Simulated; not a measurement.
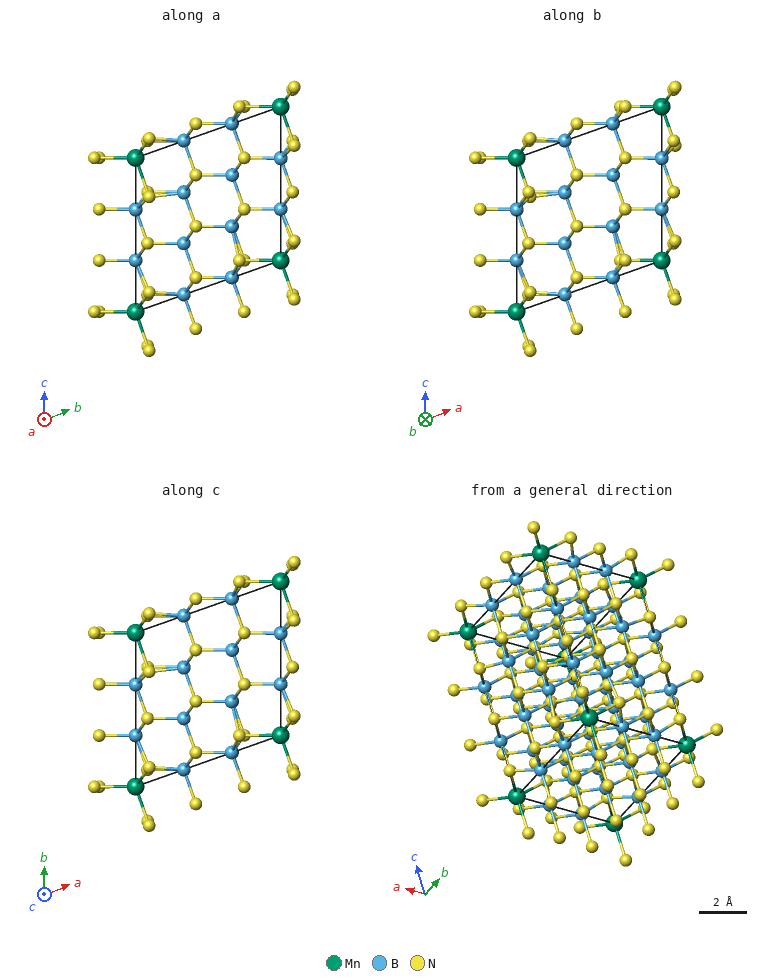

View along the a axis, along the b axis, along the c axis and from a general direction, drawn as a ball-and-stick model. The lines enclose the simulation cell; boundary atoms appear with their images. Some atoms of the next cells are drawn as well.

Bonding distances used: B–N up to 1.80 Å, Mn–N up to 2.73 Å (cut-off distances).

The composition is MnB₂₆N₂₇.

**Describe the environment of the B atoms.**

Four N in a tetrahedral arrangement at about 1.5 to 1.6 Å.

**Which atoms are bonded to Mn?**

Each Mn has four N in a tetrahedral arrangement at about 1.8 Å.

**In how many dimensions do the bonds extend?**

The bonds build a three-dimensional framework.

It goes back to a structure as deposited in the Crystallography Open Database, repeated into a supercell with a point defect put in. The atoms were relaxed in a fixed cell with DFT, PBE, plane-wave PAW, scalar-relativistic.

At this level of theory the run's own cell isn't at rest (compressed, at 12 GPa), so its distances can differ from those at equilibrium, the more so the softer the solid.

Timing: the run behind this (54 atoms in its input) needed 14 min (wall time) on 4 threads of Arm Neoverse V2, with a peak memory of 2.2 GiB. Launch command: `dft run input.yaml --threads 4 --pin off --max-ram 8192MiB --backend cpu --events-out ev --progress --plain --runs-dir out`. The host was shared, and the program was a development build.
